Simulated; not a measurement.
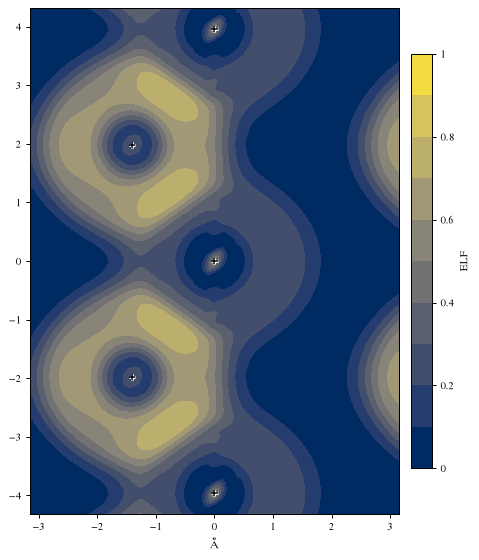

The electron localisation function on a plane through atoms (crosses mark nuclei in the plane).

These are results of DFT LDA, scalar-relativistic, plane waves, PAW, not measurements.

Candidates:
A. CdTe, a = 6.41 Å, b = 6.41 Å, c = 6.41 Å, α = 90.00°, β = 90.00°, γ = 90.00°. Space group F-43m.
B. BN, a = 3.53 Å, b = 3.53 Å, c = 3.53 Å, α = 90.00°, β = 90.00°, γ = 90.00°. Space group F-43m; a cell that goes back to a database of computed crystals (as listed there, or changed since), not necessarily the ambient phase; computed pressure about 20 GPa in this cell.
C. GaAs, a = 5.60 Å, b = 5.60 Å, c = 5.60 Å, α = 90.00°, β = 90.00°, γ = 90.00°. Space group F-43m.

**Which candidate gave the map?**

Candidate C: GaAs on the (110) plane of the conventional cell, which holds Ga and As. Ga–As (2.43 Å): the ELF peaks at about 0.75 between the atoms; a covalent bond.

Cost: 3 timed runs behind this (LDA cell relaxation; inputs of 2 atoms) took 15 to 36 s of wall time each, on one thread of various AMD EPYC and Intel Xeon processors. The hosts were shared, so the times are rough. The program was a development build.
